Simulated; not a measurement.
Ge

Input

```
crystal:
  lattice:
    - [5.0124018495, 2.8939115571, 1.9886385167]
    - [-5.0124018495, 2.8939115571, 1.9886385167]
    - [0.0, -5.7878231142, 1.9886385167]
  atoms:
    - { symbol: Ge, position: [0.714481, 0.714481, 0.714481] }
    - { symbol: Ge, position: [0.285519, 0.285519, 0.285519] }
    - { symbol: Ge, position: [0.02693, 0.721767, 0.530053] }
    - { symbol: Ge, position: [0.530053, 0.02693, 0.721767] }
    - { symbol: Ge, position: [0.721767, 0.530053, 0.02693] }
    - { symbol: Ge, position: [0.97307, 0.278233, 0.469947] }
    - { symbol: Ge, position: [0.469947, 0.97307, 0.278233] }
    - { symbol: Ge, position: [0.278233, 0.469947, 0.97307] }
basis:
  ecutwfc: 420
kpoints:
  mp_grid: { grid: [6, 6, 6] }
hamiltonian:
  xc: pbe
scf:
  occupations: { method: gaussian, width: 0.1 }
output:
  forces: true
  stress: true
  eigenvalues: true
  write_density: true
  write_potential: true
  elf: true
  volumetric_format: npy
relax:
  adjacent_minimum: "off"
  f_tol: 0.005
  max_steps: 80
  cell: { stress_tol: 0.05 }
```

Command:

```sh
dft run input.yaml --threads 2 --pin off --max-ram 5120MiB --backend cpu --events-out ev --progress --plain --runs-dir out
```

Below, planes, directions and counts refer to the conventional cell (a = 10.01 Å, b = 10.01 Å, c = 5.97 Å, α = 90.00°, β = 90.00°, γ = 120.00°).

The fields are those of the relaxed geometry.

Space group R-3; a cell that goes back to a database of computed crystals (as listed there, or changed since), not necessarily the ambient phase.

Theory: DFT PBE, scalar-relativistic, plane waves, PAW.

> What can the converged valence pseudo-density and electron localisation function tell about the bonding?

Ge–Ge (2.51 Å): ρ at the midpoint is about 0.45 e/Å³; the ELF peaks at about 0.75 between the atoms.

> Does the calculation make it a metal, or give it a gap?

It is metallic or semimetallic at this level of theory: no gap opens.

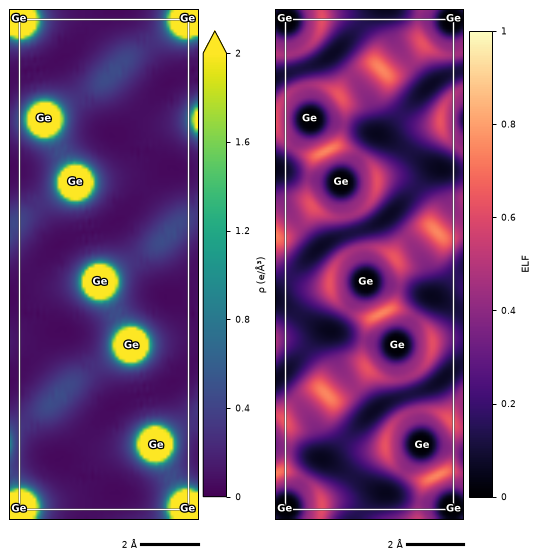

Computed valence pseudo-density and electron localisation function on the (110) plane of the conventional cell, in this order. 

The density is the valence pseudo-density of a PAW calculation; it isn't the true density close to the nuclei.

The PBE cell relaxation behind this (8 atoms in its input) took 46 s of wall time on 2 threads of AMD EPYC 7R43 (Zen 3), with a peak memory of 0.77 GiB. The host was shared with other jobs. The program was a development build.
